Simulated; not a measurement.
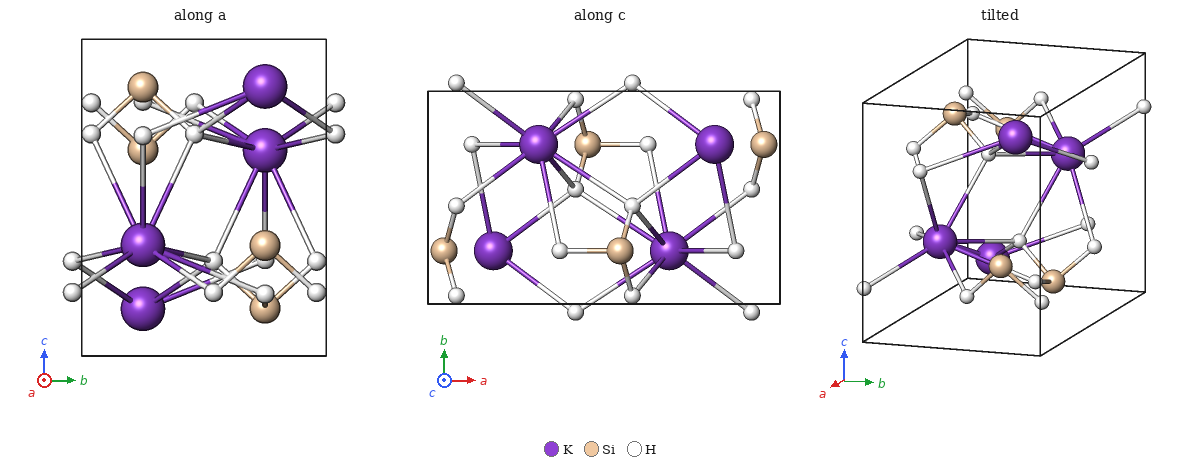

The image is a ball-and-stick drawing of a crystal, viewed along the a axis, along the c axis and slightly off an axis. The wireframe shows the conventional unit cell.

Treated as bonds: H–K up to 3.14 Å, H–Si up to 1.72 Å (cut-off distances).

### Find the formula by counting the atoms in the cell.

KSiH$_{3}$. The cell holds 4 K, 4 Si, 12 H, counting shared atoms by their share.

### What lattice type does the structure have?

Primitive orthorhombic.

### Which of the 230 space groups is it?

Pnma (No. 62), with K on 4c, Si on 4c, H on 8d and H on 4c.

### Which atoms are bonded to H?

Each H has three K and one Si in a distorted tetrahedral arrangement.

### What is the topology of the bonding, in broad terms?

With all bonds counted the structure is a three-dimensional framework. Leaving out the bonds to K, what remains is separate SiH3 groups.

The structure was taken from a structure listed in the Materials Project. Earlier steps of the study may have refined or changed the cell and positions. An electronic-structure calculation with the program was run on it.

Timing: the run behind this (20 atoms in its input) took 37 s (wall time) on one thread of Arm Neoverse V2. Launch command: `dft run input.yaml --threads 1 --pin off --max-ram 2560MiB --backend cpu --events-out ev --progress --plain --runs-dir out`. The host was shared, so the time is rough. The program was a development build.
